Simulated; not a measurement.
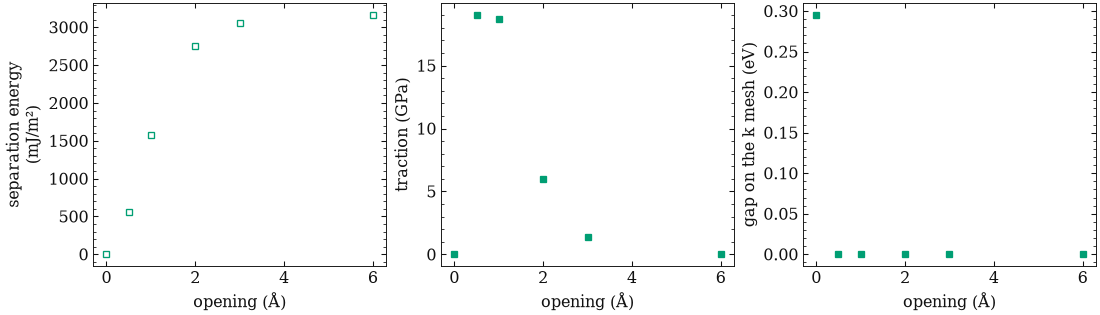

The figure shows the separation energy, traction and gap on the k mesh against opening for InGaAs₂, space group P-4m2 (No. 115).

Structure:
```
CELL_PARAMETERS angstrom
-4.15328 0.00000 0.00000
0.00000 -4.15328 0.00000
0.00000 0.00000 11.84461
ATOMIC_POSITIONS crystal
In 0.00000 0.00000 0.06745
In 0.00000 0.00000 0.56745
Ga 0.50000 0.50000 0.81745
Ga 0.50000 0.50000 0.31745
As 0.50000 0.00000 0.20239
As 0.50000 0.00000 0.70239
As 0.00000 0.50000 0.93251
As 0.00000 0.50000 0.43251
```

Computed with an electronic-structure code: rigid opening of a crystal across a plane by lengthening cell vector c along the normal, one cut a cell, unrelaxed, by plane-wave density functional theory with PAW datasets, free energies less that of the undisturbed cell; scalar-relativistic. Level: r2SCAN, no spin polarisation.

```
          setting                          value
      wave cutoff                         500 eV
           k mesh                          8×8×3
      occupations                       Gaussian
   smearing width                        0.03 eV
          k shift         (0, 0, 0) (mesh steps)
            start                        relaxed
height of the cut  0 (fraction of cell vector c)
```

What work of separation does the curve reach?

Answer. The energy levels off at about 3160 mJ/m², the work of separating the two rigid halves, or 1580 mJ/m² for each new face on average.

What does the separation energy do across the range?

Answer. It rises from 0.0 mJ/m² at opening 0.0 Å to 3160.9 mJ/m² at 6.0 Å.

Caveats: narrow smearing for a metal; odd k mesh can miss points on the zone edge.

Cost: 6 of the runs behind this (r2SCAN single point; inputs of 8 atoms) needed 28 to 90 s of wall time each (median 52 s), on 2 threads of Intel Xeon Platinum 8488C (Sapphire Rapids). Launch command: `dft run input.yaml --threads 2 --pin off --max-ram 5120MiB --backend cpu --events-out ev --progress --plain --runs-dir out`. The hosts were shared with other jobs. The program was a development build.
